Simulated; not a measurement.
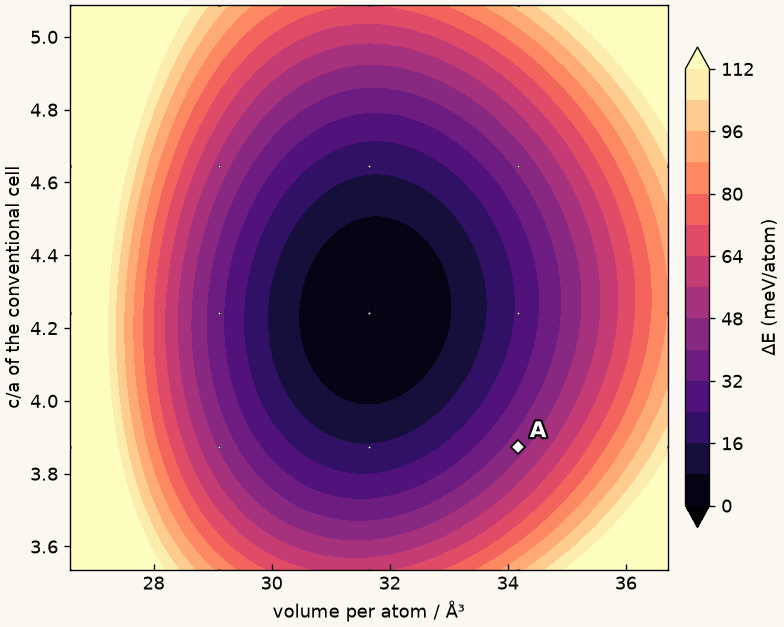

Ge2Sb2Te5 (P-3m1, No. 164; 9 atoms in the cell). 
- The energy is mapped over volume and the cell's shape.
- Coordinates scanned: (1) volume per atom; (2) c/a of the conventional cell.
- Nothing is relaxed (fractional coordinates fixed).
- Grid: 5 × 5 points.
- Points are written as (first, second).
- Energies: meV/atom, counted from the lowest grid point.
- Method: DFT PBE, scalar-relativistic, plane waves, PAW. Settings: cutoff 420 eV, k-mesh 12×12×2 in the order of the run's cell vectors, gaussian smearing 0.03 eV, no spin polarisation.

Drawn: filled contours, dots at the grid points, one colour for all values above the top of the scale, the point A. Between grid points the surface is interpolated.

Is A at rest? If not, where is it pushed?

A, at (34.17 Å³, 3.873), is not a stationary point. The computed force is 19 meV/atom for each Å³ towards smaller values of volume per atom and 101 meV/atom for each unit towards larger values of c/a of the conventional cell.

PAW datasets: the set soft_1.

The run behind this (9 atoms in its input) took 20 min on 2 threads of Arm Neoverse N1. Launch command: `dft run input.yaml --threads 2 --pin off --max-ram 4096MiB --backend cpu --events-out ev --progress --plain --runs-dir out`. The host was shared with other jobs. The program was a development build.
